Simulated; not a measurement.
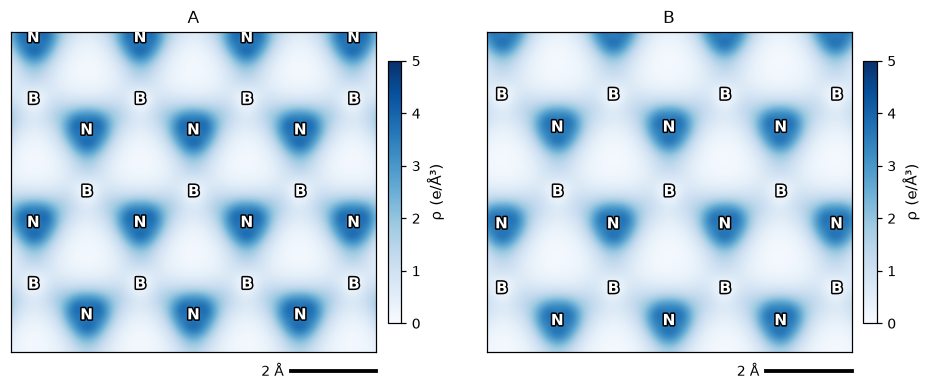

BN. The valence pseudo-density of two cells that differ in size and shape, on the (111) plane of each (indices in the axes of the calculation cell), at one length scale and on one colour scale: B has 9.6 Å³ an atom and A 8.6.

The calculation used an electronic-structure code, DFT, r2SCAN, plane waves, PAW.

The larger cell:

```yaml
crystal:
  lattice:
    - [1.30800, 0.75518, 3.25333]
    - [-1.30800, 0.75518, 3.25333]
    - [0.00000, -1.51035, 3.25333]
  atoms:
    - { symbol: B, position: [0.99975, 0.99975, 0.99975] }
    - { symbol: N, position: [0.33269, 0.33269, 0.33269] }
```

The smaller cell: a = 3.496 Å, b = 3.496 Å, c = 3.496 Å, α = 41.90°, β = 41.90°, γ = 41.90°.

> What changes from the larger cell to the smaller?

From the larger cell to the smaller, the shortest B–N contact goes from 1.51 to 1.44 Å, and the density at its midpoint from 1.6 to 1.9 e/Å³; the pressure goes from −28 to 1.0 GPa; the Kohn–Sham gap goes from 4.4 eV to 4.6 eV.

Of two timed runs behind this (r2SCAN single point; inputs of 2 atoms), the shorter needed 1 s of wall time and the longer 1.1 s, on 4 threads of AMD EPYC 9R45 (Zen 5). The hosts were shared with other jobs. The program was a development build.
